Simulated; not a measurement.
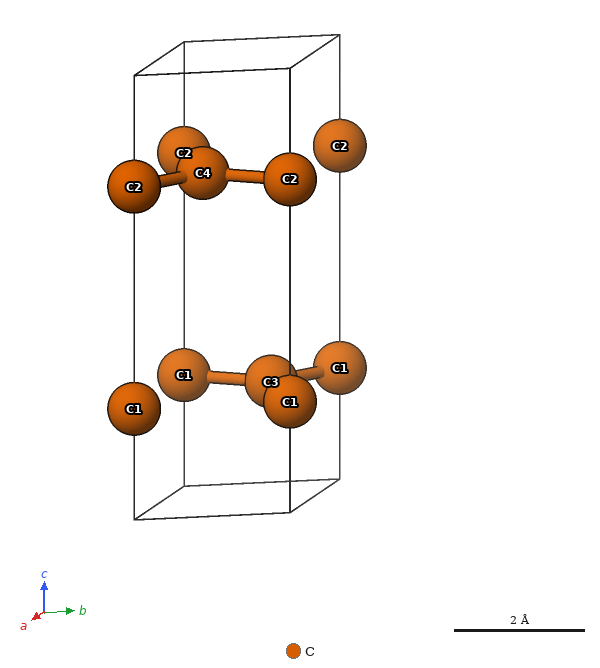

This is solid C (set up in P6_3/mmc). Style: ball-and-stick. Shown: the cell of the calculation, slightly off an axis.

Level of theory: DFT r2SCAN, scalar-relativistic, plane waves, PAW. Set-up: plane-wave cutoff 500 eV; occupations gaussian; smearing width 0.1 eV; no spin polarisation. The k-mesh is chosen for each cell (18×18×6, 12×12×8).

Change: Every carbon atom is replaced by lead, which gives Pb. Cell and atoms are relaxed again (to zero pressure within 0.1 GPa, forces under 0.01 eV/Å).

Question: Predict the response.

Answer: The volume per atom goes from 9.19 to 38.71 Å³. Cell: a = b 2.456 → 5.377 Å (+119.0 %), c 7.036 → 6.184 Å (−12.1 %). Volume +321.3 %. The space group stays P6_3/mmc (No. 194).

The changed structure in the same view:

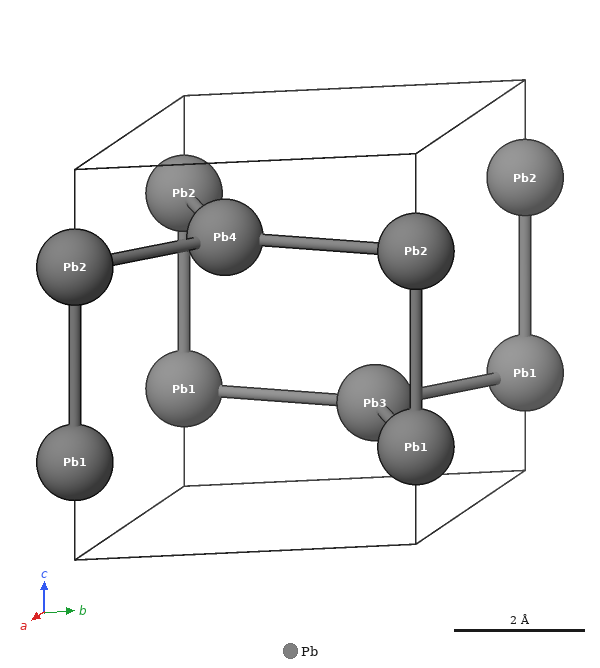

Limits of the set-up: without a dispersion correction the spacing of layers or molecules that only dispersion holds together is unreliable.

Cost: of two of the runs behind this (r2SCAN cell relaxation; inputs of 4 atoms), the shorter took 18 s of wall time and the longer 8.6 min, on one thread of Arm Neoverse N1 or Arm Neoverse V1. The hosts were shared with other jobs. The program was a development build.
